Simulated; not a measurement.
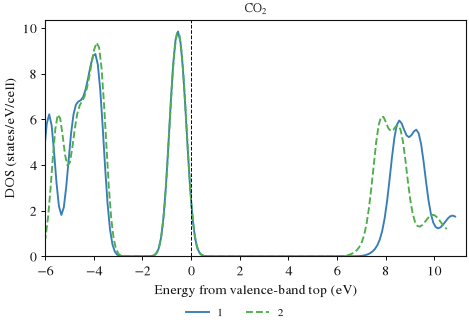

Total densities of states of CO2, space group Cmce (No. 64), 6 atoms in the primitive cell (a = 3.56 Å, b = 3.56 Å, c = 6.59 Å, α = 90.00°, β = 90.00°, γ = 84.34°), by two methods on the same cell. The DOS curves are built from the levels of the k mesh with Gaussians 0.55 eV wide, which also blur the band edges; ripples of that width can come from the mesh. Each is counted from its own valence-band top.

Which curve is which? The methods: PBEsol, r2SCAN.

1 is r2SCAN; 2 is PBEsol. r2SCAN gives a gap of 7.25 eV and PBEsol gives a gap of 6.55 eV.

Settings. r2SCAN: built-in PAW, no spin polarisation, no spin-orbit coupling, 8×8×4 k mesh, 500 eV cutoff, Fermi-Dirac smearing of 0.05 eV. PBEsol: built-in PAW, no spin polarisation, no spin-orbit coupling, 8×8×4 k mesh, 420 eV cutoff, Fermi-Dirac smearing of 0.05 eV.

Gaps are the smallest over all k points computed. The PAW data sets were made with another functional. LDA, GGA and most meta-GGA functionals understate gaps. The cell comes from a database of computed structures, and whether it is the stable form of this composition wasn't checked.

Wall times with 6 atoms in the input: PBEsol band structure, 11 s on 2 threads of Arm Neoverse V1; r2SCAN band structure, 27 s on 2 threads of Intel Xeon Platinum 8375C (Ice Lake). Each time covers all that its run computed. The hosts were shared with other jobs. The program was a development build.
